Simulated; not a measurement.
# PtSe2: what the fields show

Input

```
crystal:
  lattice:
    - [1.8620003023, -3.2250791273, 0.0]
    - [0.0, 0.0, -5.062]
    - [13.7700780252, 7.9501582546, 0.0]
  atoms:
    - { symbol: Pt, position: [0.0, 0.0, 0.7099089467] }
    - { symbol: Pt, position: [0.5, 0.0, 0.1014155638] }
    - { symbol: Pt, position: [0.0, 0.0, 0.3042466915] }
    - { symbol: Pt, position: [0.5, 0.0, 0.5070778191] }
    - { symbol: Se, position: [0.5, 0.75, 0.7775193226] }
    - { symbol: Se, position: [0.0, 0.75, 0.1690259397] }
    - { symbol: Se, position: [0.5, 0.75, 0.3718570673] }
    - { symbol: Se, position: [0.0, 0.75, 0.5746881949] }
    - { symbol: Se, position: [0.0, 0.25, 0.033805188] }
    - { symbol: Se, position: [0.5, 0.25, 0.2366363156] }
    - { symbol: Se, position: [0.0, 0.25, 0.4394674432] }
    - { symbol: Se, position: [0.5, 0.25, 0.6422985709] }
basis:
  ecutwfc: 420
kpoints:
  mp_grid: { grid: [13, 9, 4] }
hamiltonian:
  xc: pbesol
scf:
  occupations: { method: gaussian, width: 0.15 }
output:
  forces: true
  stress: true
  eigenvalues: true
  write_density: true
  write_potential: true
  elf: true
  volumetric_format: npy
```

Run with:

```sh
dft run input.yaml --threads 2 --pin off --max-ram 5120MiB --backend cpu --events-out ev --progress --plain --runs-dir out
```

Below, planes, directions and counts refer to the conventional cell (a = 5.06 Å, b = 3.72 Å, c = 15.90 Å, α = 90.00°, β = 90.00°, γ = 90.00°).

Space group P2₁/m; not relaxed (largest force 0.9 eV/Å).

The calculation used DFT PBEsol, scalar-relativistic, plane waves, PAW.

Core electrons are frozen (PAW), and the valence fields are smoothed inside the atomic spheres.

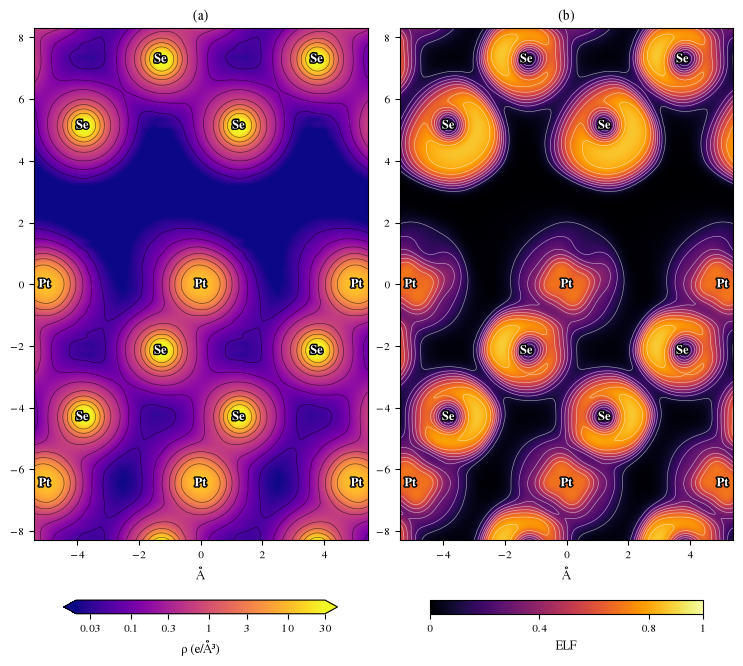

Figure 1. (a) valence charge density (pseudo); (b) ELF on the (010) plane of the conventional cell.

**Describe what can be read from this map.**

Atoms in the plane: Pt and Se. Pt–Se (2.49 Å): ρ at the midpoint is about 0.59 e/Å³; the ELF is about 0.45 at the midpoint. The density dies away to nearly zero in the voids. The features right at Pt lie inside the PAW spheres, where the map follows smoothed inner orbitals and isn't to be read closely.

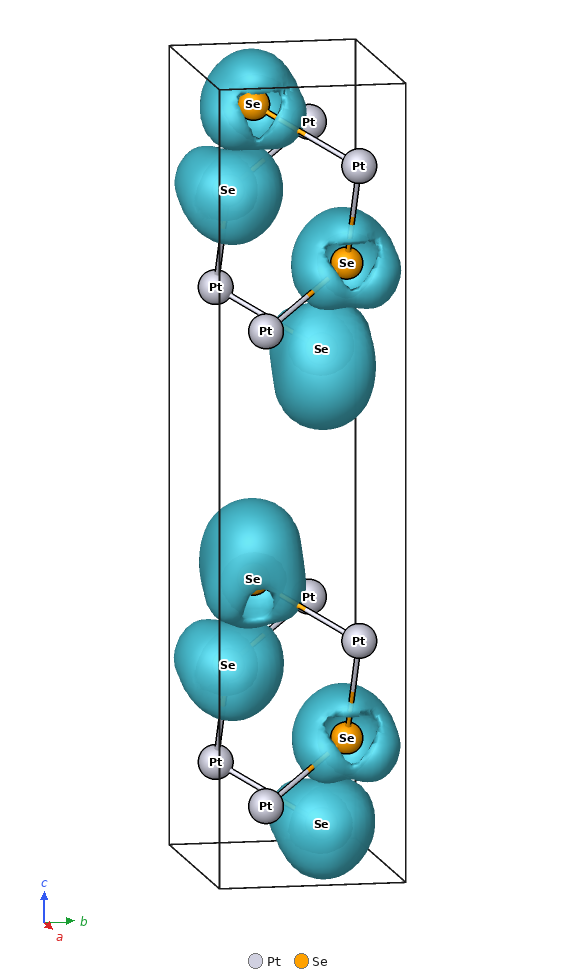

Figure 2. Isosurface of the ELF at 0.7 (cyan), seen slightly off an axis. Core shells and regions of very low density are left out. Sticks mark near contacts.

**Describe the localisation domains.**

At this value the surface marks out eight regions wrapped around Se (the valence shell of each), counted in one cell of 12 atoms. Any copies at cell faces, edges or corners count once.

**Metal or insulator at this level of theory?**

It has no gap at the Fermi level in this calculation; for some compounds with open d or f shells that is a failure of the functional, or of the magnetic order tried, and not a property.

The PBEsol single point behind this (12 atoms in its input) needed 3.4 min on 2 threads of Arm Neoverse V1, with a peak memory of 2.8 GiB. The host was shared, so the time is rough. The program was a development build.
